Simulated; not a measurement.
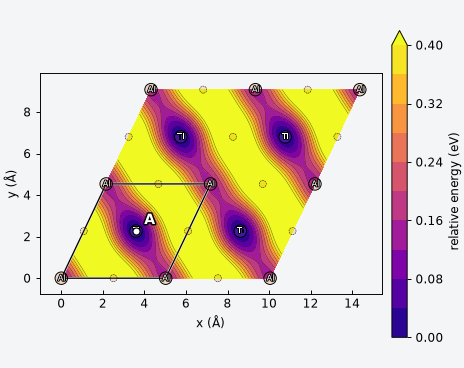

O on a TiAl₃(110) slab cut from the I4/mmm phase, its upper half relaxed before the scan (8 atoms of substrate and one adsorbate in a 1 × 1 cell). O is moved over the surface cell at a fixed height above a rigid substrate; the origin of the map has the adsorbate above Al8; the height is held at 3.00 Å. Places are given modulo a cell vector. The map is drawn in real space over the plane of the surface. Grid: 6 × 6 points; 13 points were computed and 23 follow by symmetry. Energies: eV, counted from the lowest grid point. The runs have no spin polarisation, so an open-shell adsorbate far from the surface lies too high. With one adsorbate in each 1 × 1 cell, its nearest image is 5.0 Å away, so neighbouring adsorbates interact. At a fixed height the lowest place need not be the adsorption site. These are results of DFT PBE+D3(BJ), scalar-relativistic, plane waves, PAW, not measurements. Settings: cutoff 420 eV, k-mesh 6×6×1, gaussian smearing 0.1 eV, no spin polarisation.

In the figure: filled contours, labelled circles for the atoms of the top layer and small ones for the second layer, the outline of one cell of the 2 × 2 shown, one colour for all values above the top of the scale, the point A. Between grid points the surface is interpolated.

Q: Find the lowest pass out of the well at A.

A: The easiest path leads from the well at the top site over a surface Ti atom, (3/6, 3/6) of the cell vectors to the well at the top site over a surface Al atom, (0/6, 0/6) of the cell vectors, about 0.14 eV higher. Its highest point lies about 0.16 eV above the bottom of the first well on the interpolated surface, at (1/6, 5/6) of the cell vectors [nearest 1 Al at 3.13 Å]. Seen from the upper well the barrier is about 0.014 eV. This is the barrier on the constrained surface; relaxing the other coordinates would change it.

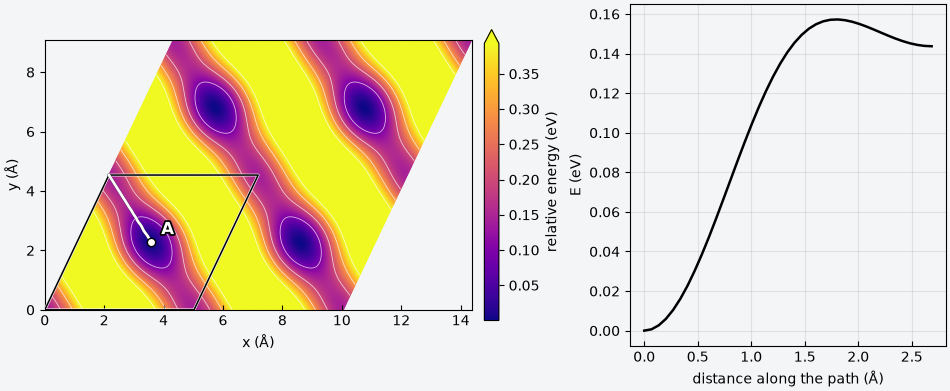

The picture shows a smooth colour map with a few white contour lines, a line along the lowest path, the outline of one cell of the 2 × 2 shown, one colour for all values above the top of the scale, the energy along the path at the right. Between grid points the surface is interpolated.

PAW datasets: the set soft_1.

Timing: a run of the calculation behind this (9 atoms in its input) took 10 min of wall time on one thread of Arm Neoverse V2. Launch command: `dft run input.yaml --threads 1 --pin off --max-ram 3072MiB --backend cpu --events-out ev --progress --plain --runs-dir out`. The host was shared with other jobs. The program was a development build.
